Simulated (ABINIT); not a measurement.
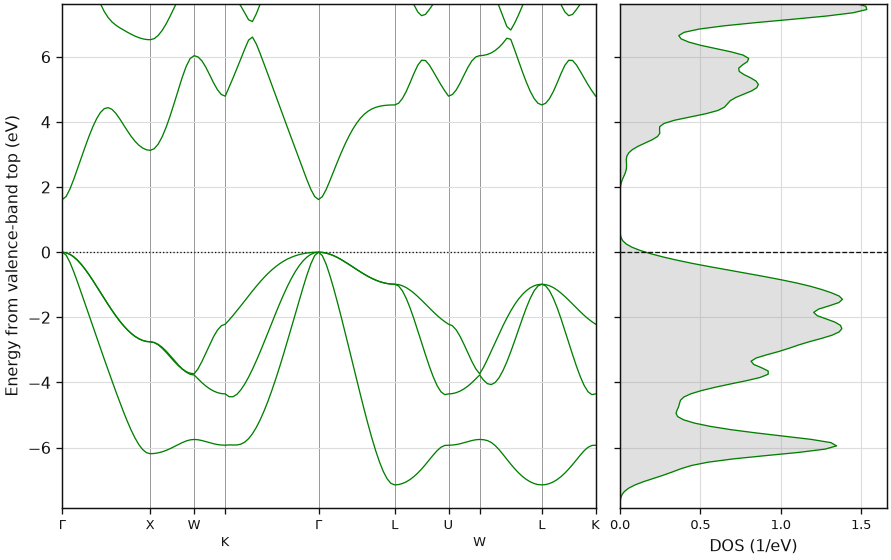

Band structure and density of states of zincblende GaN, space group F-43m (No. 216), 2 atoms in the primitive cell (cubic a = 4.507 Å). Method: SOGGA, JTH PAW PBE v2.0, no spin polarisation, no spin-orbit coupling, 10×10×10 k mesh, 680 eV cutoff (ABINIT). Energies are counted from the top of the valence band. The path runs straight from each named point to the next. The DOS curve is built from the levels of the k mesh with Gaussians 0.55 eV wide, which also blur the band edges; ripples of that width can come from the mesh.

The bands leave a gap. The gap along this path is 1.62 eV and direct: both edges lie at Γ. Three bands meet at the valence-band top at Γ: it is triply degenerate (spin aside). The top valence band spans 3.7 eV and the lowest conduction band 5.0 eV. The direct gaps are 7.00 eV at K, 5.51 eV at L and 1.62 eV at Γ.

The PAW data sets were made with another functional. LDA, GGA and most meta-GGA functionals understate gaps. The usual form of GaN is wurtzite.

Timing: the SOGGA band structure behind this (2 atoms in its input) took 2 min on one thread of Intel Xeon Platinum 8259CL (Skylake/Cascade Lake). Launch command: `abinit run.abi > log 2>&1`. The host was shared with other jobs, which can slow a run.
